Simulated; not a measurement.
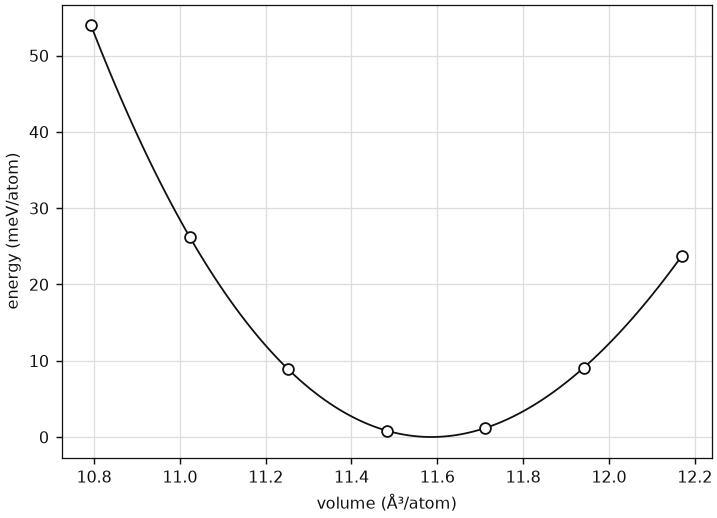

The figure shows the energy against volume for HfN, space group Fm-3m (No. 225).

Starting cell:
```cif
data_structure
_symmetry_space_group_name_H-M 'P 1'
_symmetry_Int_Tables_number 1
_cell_length_a 3.1905
_cell_length_b 3.1905
_cell_length_c 3.1905
_cell_angle_alpha 60.000
_cell_angle_beta 60.000
_cell_angle_gamma 60.000
_cell_volume 22.96
loop_
_atom_site_label
_atom_site_type_symbol
_atom_site_fract_x
_atom_site_fract_y
_atom_site_fract_z
_atom_site_occupancy
Hf1 Hf 0.00000 0.00000 0.00000 1
N1 N 0.50000 0.50000 0.50000 1
```

How it was computed, with an electronic-structure code: plane-wave DFT, no spin polarisation; energies at scaled volumes of the given cell, shape and fractions fixed, counted from the fit's minimum, third-order Birch-Murnaghan fit. Level: r2SCAN.

k mesh 10×10×10; occupations Fermi–Dirac; smearing width 0.05 eV; potentials built-in PAW; wave cutoff 500 eV; density cutoff 2000 eV.

This calculation gives: equilibrium volume 11.59 Å³/atom and bulk modulus 282 GPa.

Now the level changes from r2SCAN to LDA. The second calculation uses wave cutoff 420.0 eV. How do these quantities change?

The equilibrium volume falls from 11.59 to 11.15 Å³/atom (−3.8 %) and the bulk modulus rises from 282 to 302 GPa (+7.1 %).

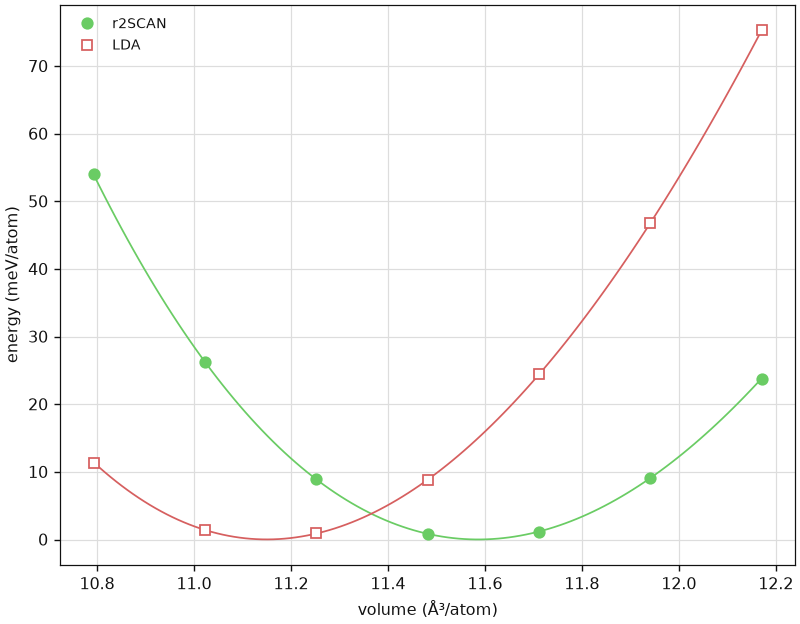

The two results together.

V0 and the bulk modulus come from third-order Birch–Murnaghan fits.

Wall-clock times with 2 atoms in the input: LDA single point (7 runs), 0.86 to 1.2 s each; r2SCAN single point (7 runs), 1.6 to 1.9 s each; LDA equation of state, 7.4 s; r2SCAN equation of state, 12 s. They ran on 2 threads of AMD EPYC 7R13 (Zen 3). This isn't a like-for-like benchmark. The hosts were shared, and the program was a development build.
